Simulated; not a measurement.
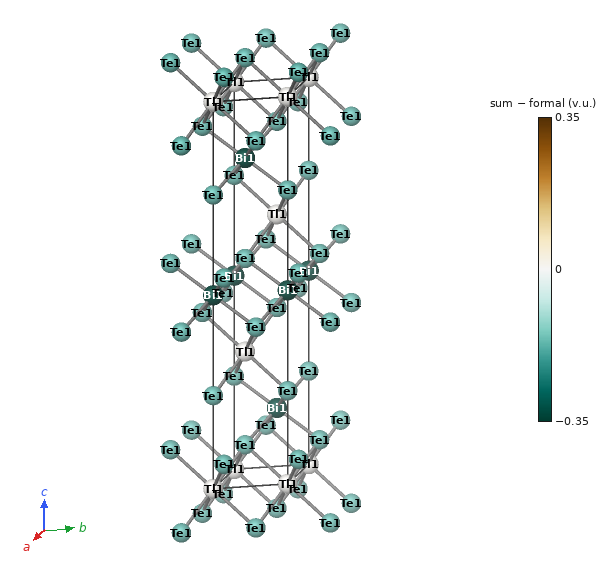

Atoms of TlBiTe2 (R-3m) coloured by their computed bond-valence sum less the size of their formal valence (view slightly off an axis).

Bond valence s = exp((R0 − d)/b), R0 fitted to published crystal structures with b = 0.37 Å; R0 in Å: Tl+–Te 2.794; Bi3+–Te 2.884.

Source of the atomic positions: the end point of a relaxation with the program, DFT PBE, scalar-relativistic, plane waves, PAW.

```
CELL_PARAMETERS angstrom
4.58408 0.00000 0.00000
-2.29204 3.96993 0.00000
0.00000 0.00000 23.94925
ATOMIC_POSITIONS crystal
Tl 0.00000 0.00000 0.00000
Bi 0.66667 0.33333 0.83333
Te 0.00000 0.00000 0.75933
Te 0.33333 0.66667 0.90733
Tl 0.66667 0.33333 0.33333
Bi 0.33333 0.66667 0.16667
Te 0.66667 0.33333 0.09267
Te 0.00000 0.00000 0.24067
Tl 0.33333 0.66667 0.66667
Bi 0.00000 0.00000 0.50000
Te 0.33333 0.66667 0.42600
Te 0.66667 0.33333 0.57400
```

Site labels: Tl1 at 0.000, 0.000, 0.000; Bi1 at 0.667, 0.333, 0.833; Te1 at 0.000, 0.000, 0.759.

> Which site departs most from its formal valence?

Bi1, whose sum is 2.66 against 3: it is underbonded, its bonds being long for the ion.

> Give the sums of all sites.

| site | x, y, z | formal valence | bond-valence sum | difference |
| --- | --- | --- | --- | --- |
| Tl1 | 0.000, 0.000, 0.000 | +1 | 1.01 | 0.01 |
| Bi1 | 0.667, 0.333, 0.833 | +3 | 2.66 | -0.34 |
| Te1 | 0.000, 0.000, 0.759 | −2 | 1.83 | -0.17 |

> Is the structure strained by this measure?

The global instability index (root mean square of the differences over all atoms) is 0.21 v.u.: above 0.2, which by the usual rule of thumb marks a strained structure, or a parameter that doesn't suit the bond. Cells relaxed with PBE tend to have slightly long bonds, which would lower such sums; a cell held at other lengths needn't follow.
